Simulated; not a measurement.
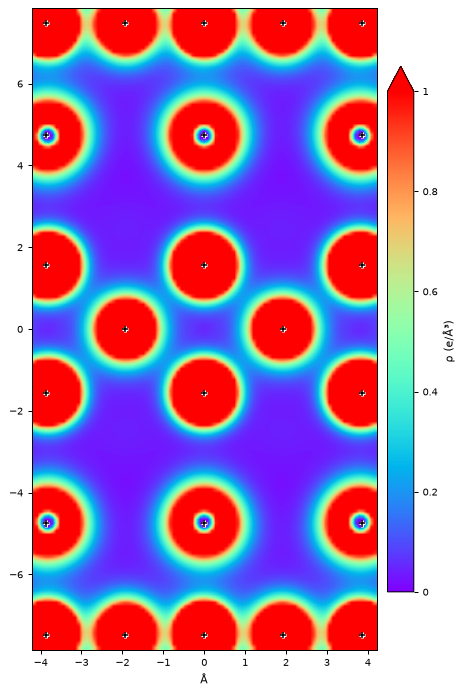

The valence electron density on a plane through atoms (crosses mark nuclei in the plane).

The calculation used an electronic-structure code, Kohn-Sham DFT of a periodic cell, PBE, built-in PAW.

Candidates:
A. HfN, a = 3.36 Å, b = 3.36 Å, c = 3.89 Å, α = 90.00°, β = 90.00°, γ = 120.00°. Space group P6/mmm; a generated structure, not necessarily the stable one; computed pressure about 9 GPa in this cell.
B. Ca2CuCl2O2, a = 3.87 Å, b = 3.87 Å, c = 14.97 Å, α = 90.00°, β = 90.00°, γ = 90.00°. Space group I4/mmm; computed pressure about 2 GPa in this cell.
C. BAs, a = 2.97 Å, b = 2.97 Å, c = 2.97 Å, α = 90.00°, β = 90.00°, γ = 90.00°. Space group Pm-3m; a generated structure, not necessarily the stable one; computed pressure about −3 GPa in this cell.

### Which system is this?

Candidate B: Ca2CuCl2O2 on the (100) plane of the conventional cell, which holds Cu, Ca, Cl and O. Cu–O (1.93 Å): ρ is about 0.68 e/Å³ halfway. Ca–O (2.49 Å): ρ at the midpoint is about 0.21 e/Å³.

Time and hardware: 3 timed runs behind this (PBE single point; inputs of 2 to 7 atoms) took 1.1 to 21 s of wall time each, on 1 to 4 threads of Intel Xeon Platinum 8259CL (Skylake/Cascade Lake) or Intel Xeon at 2.3 GHz. The hosts were shared, so the times are rough. The program was a development build.
